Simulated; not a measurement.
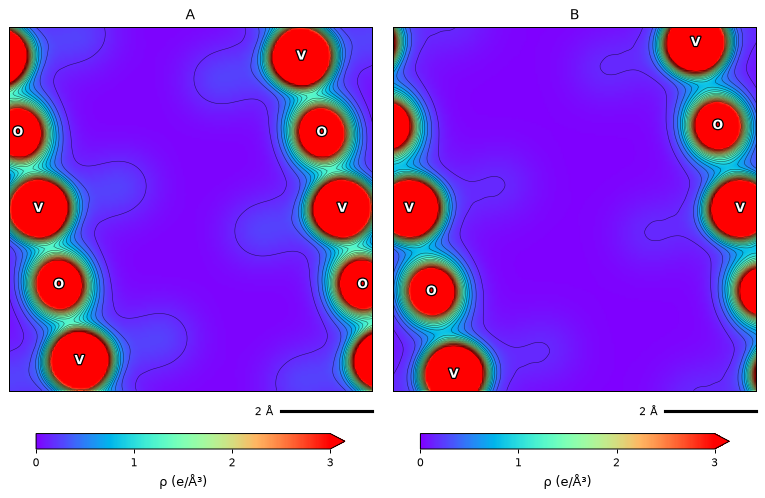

VCl₂O. The valence electron density of two cells that differ in size, on the (101̄) plane of each (indices in the axes of the calculation cell), at one length scale and on one colour scale; one has 17.8 and the other 23.1 Å³ an atom.

All numbers below come from an electronic-structure code, DFT, PBE, PAW with the program's default frozen-core files, scalar-relativistic.

In a PAW calculation such maps are meaningful between the atoms, not at the nuclei.

The larger cell:

```
V Cl O
1.0
    -3.63145    3.75973    0.00000
     1.81572   -1.87986    6.75581
     3.63145    0.00000    0.00000
V Cl O
1 2 1
Direct
  0.50000 0.00000 0.50000
  0.62718 0.25436 0.00000
  0.37282 0.74564 0.00000
  0.00000 0.00000 0.00000
```

The smaller cell: a = 4.797 Å, b = 6.647 Å, c = 3.332 Å, α = 75.48°, β = 134.01°, γ = 111.15°.

> Which panel shows the smaller cell, and what does the compression change?

Panel A is the smaller cell, by 23 % in volume. From the larger cell to the smaller, V–O goes from 1.88 to 1.73 Å, and the density at its midpoint from 0.83 to 1.3 e/Å³; the pressure goes from −9 to 14 GPa.

Of two timed runs behind this (inputs of 4 atoms), the shorter took 6.3 s of wall time and the longer 9.1 s, on 2 threads of Arm Neoverse V1. Launch command: `dft run input.yaml --threads 2 --pin off --max-ram 6144MiB --backend cpu --events-out ev --progress --plain --runs-dir out`. The hosts were shared, so the times are rough. The program was a development build.
